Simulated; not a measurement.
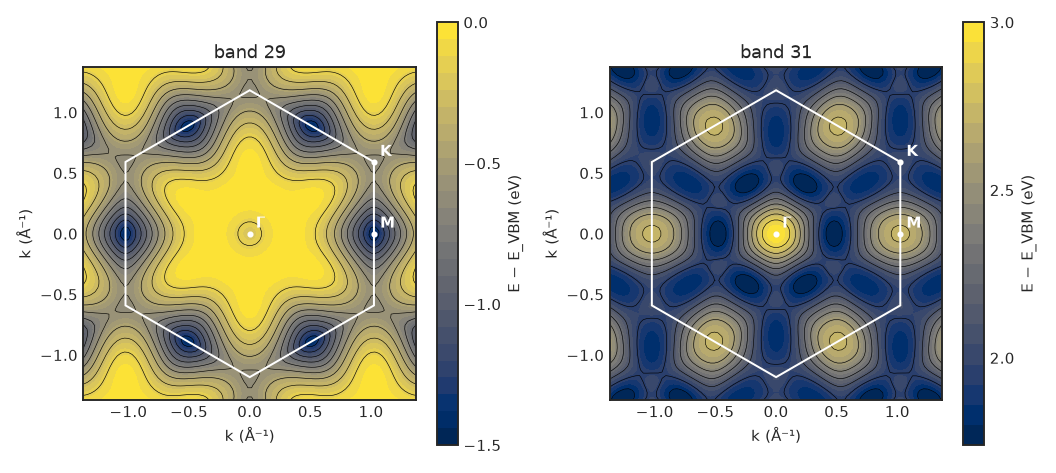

Two bands of a single layer of PtS₂ (space group of the slab cell P-3m1) over the plane of the sheet: the highest mostly filled and the lowest mostly empty one.

Method: DFT PBE, spin-orbit coupling, plane waves, PAW; levels and slopes on a dense k mesh at the converged density. Non-magnetic. With an inversion centre and no moment every band is doubly degenerate; a pair is shown and named once. Mesh 42×42×1, interpolated with the band slopes. Cell and positions as given, without relaxation.

Question: Give both levels and their distance at the named points.

Answer:
| point | lower band (eV) | upper band (eV) | distance (eV) |
| --- | --- | --- | --- |
| Γ | −0.20 | 3.00 | 3.20 |
| K | −0.63 | 2.06 | 2.69 |
| M | −1.46 | 2.73 | 4.20 |

Question: Where are the band edges of the whole zone?

Answer: The valence band has six equivalent maxima on the K–Γ line, nearly flat in one direction, with mass 1.26 mₑ across; the conduction band has six equivalent minima on the Γ–M line, principal masses 0.29 and 0.70 mₑ. The gap is indirect, 1.74 eV at this level of theory, which underestimates gaps and can reorder valleys that lie close. Another valley lies within 0.05 eV of an edge.

Run time: the run behind this (3 atoms in its input) took 57 s of wall time on 2 threads of AMD EPYC 9R45 (Zen 5), with a peak memory of 1.4 GiB. Command: `dft run input.yaml --threads 2 --pin off --max-ram 5120MiB --backend cpu --events-out ev --progress --plain --runs-dir out`. The host was shared with other jobs. The program was a development build.
